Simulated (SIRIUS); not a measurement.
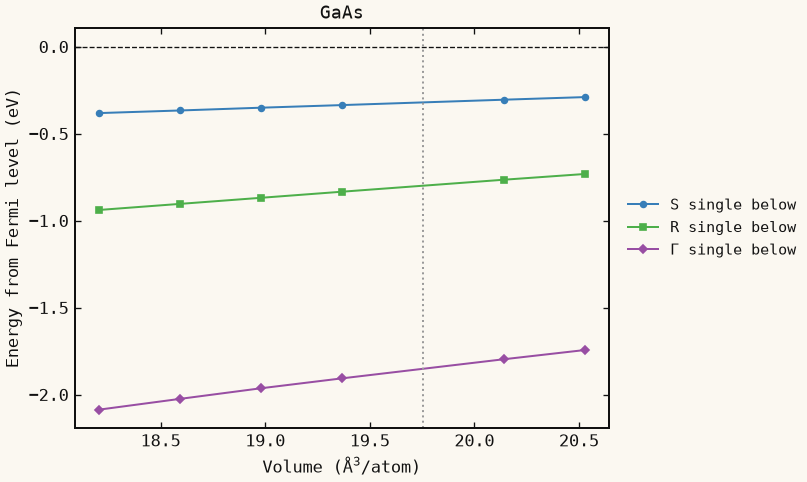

Levels at named k points against volume, from the Fermi level of each run. Each is named by its point, its degeneracy (spin aside) and its side of the Fermi level at the middle volume, where it is the nearest level on that side. One run is left out (dotted line).

System: GaAs, space group Imm2, 2 atoms in the primitive cell. The cell is scaled at fixed shape and fractional positions; at the middle volume, a = 3.91 Å, b = 3.91 Å, c = 3.91 Å, α = 101.29°, β = 95.33°, γ = 135.34°. Method: PBEsol, all-electron FP-LAPW, no spin polarisation, no spin-orbit coupling, 10×10×10 k mesh, Fermi-Dirac smearing of 0.05 eV (SIRIUS).

```
       volume  S single below (eV)  R single below (eV)  Γ single below (eV)
18.20 Å³/atom                −0.38                −0.94                −2.09
18.59 Å³/atom                −0.37                −0.90                −2.02
18.98 Å³/atom                −0.35                −0.87                −1.96
19.37 Å³/atom                −0.34                −0.83                −1.91
20.14 Å³/atom                −0.30                −0.77                −1.80
20.53 Å³/atom                −0.29                −0.73                −1.74
```

### Estimate the levels at 19.75 Å³/atom.

Fits against the logarithm of the volume give −0.32 eV for S single below, −0.80 eV for R single below and −1.85 eV for Γ single below. The run gives −0.32, −0.80 and −1.85 eV; the largest miss is under 0.01 eV.

### Does any of these levels cross the Fermi level?

No: each stays on its side over the whole range; the nearest approach is 0.29 eV.

Spin-orbit coupling is left out, which matters for As. The k mesh is thin for a metal, so its Fermi level is uncertain. The usual form of GaAs is zincblende. The Fermi level is that of this mesh and smearing.

Wall-clock times with 2 atoms in the input: PBEsol equation of state (6 runs), 3.2 to 3.7 min each; PBEsol single point, 3.6 min. They ran on one thread of Arm Neoverse N1. The times give a sense of scale, and aren't a controlled comparison. The hosts were shared with other jobs.
